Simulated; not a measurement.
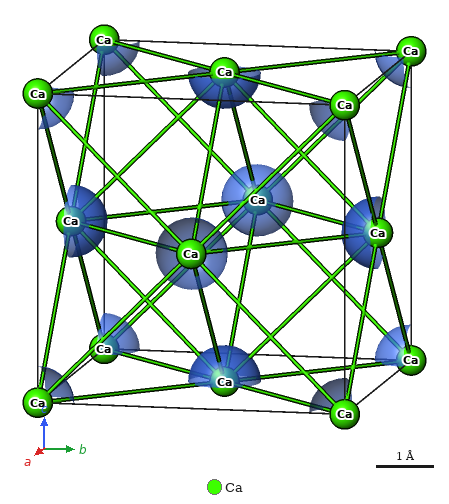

The picture shows: Ca. Density of the Kohn–Sham states from −23.12 to −22.93 eV about the Fermi level (a separate group of bands (semicore or deep states)), scaled to one electron a cell: blue surface at 0.3 1/Å³, in the conventional cell seen slightly off an axis.

Space group Fm-3m.

All numbers below come from DFT PBEsol, scalar-relativistic, plane waves, PAW.

The plotted fields are those of the smooth pseudo-waves, so they aren't physical inside the PAW spheres.

Input

```
crystal:
  lattice:
    - [0.0, 2.7942, 2.7942]
    - [2.7942, 0.0, 2.7942]
    - [2.7942, 2.7942, 0.0]
  atoms:
    - { symbol: Ca, position: [0.0, 0.0, 0.0] }
basis:
  ecutwfc: 420
  fft_grid_basis: typed
kpoints:
  mp_grid: { grid: [10, 10, 10] }
hamiltonian:
  xc: pbesol
scf:
  occupations: { method: gaussian, width: 0.05 }
  n_extra_bands: 6
output:
  forces: true
  stress: false
  eigenvalues: true
  bader: false
  write_density: false
  volumetric_format: npy
  band_densities:
    - { e_range: [-0.25, 0.25] }
    - { e_range: [-1.2, 0.0] }
    - { e_range: [0.0, 1.2] }
    - { e_range: [-4.02, -2.66] }
    - { e_range: [-2.66, -1.33] }
    - { e_range: [-23.12, -22.93] }
  dos:
    e_range: [-30, 8]
    de: 0.02
    method: { smearing: { sigma: 0.03, scheme: gaussian } }
    projected: { site_lists: { Ca: [Ca] } }
checkpoint:
  read: start.run
  write: ck
  compress: false
  write_wavefunctions: false
  write_every: 100000
```

Run with:

```sh
dft run input.yaml --threads 1 --pin off --max-ram 2560MiB --backend cpu --events-out ev --progress --plain --runs-dir out
```

The picture shows the conventional cell (a = 5.59 Å, b = 5.59 Å, c = 5.59 Å, α = 90.00°, β = 90.00°, γ = 90.00°).

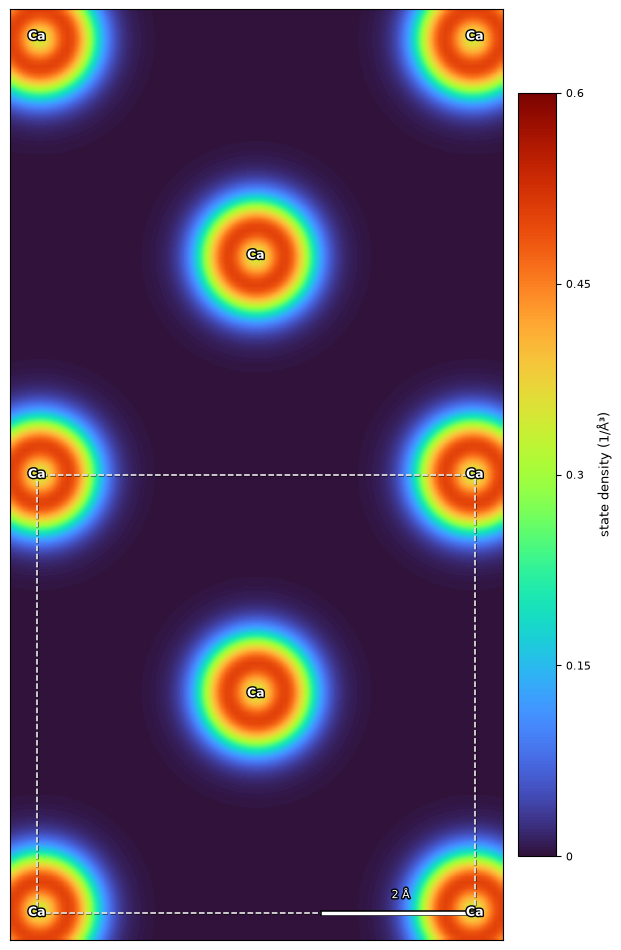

The same field as a map on the (010) plane of the conventional cell.

Question: Which atoms and orbitals make up these states?

Answer: Projected on a minimal set of atomic orbitals (Löwdin), they are Ca 3p (over 95 %).
- The group holds 6 electrons when full, in the cell of the calculation (1 atoms).
- Little of the density lies between the atoms' surroundings.

Run time: 1.4 s on 1 thread of Intel(R) Xeon(R) 6975P-C (Granite Rapids) (shared host), peak memory 0.33 GiB.
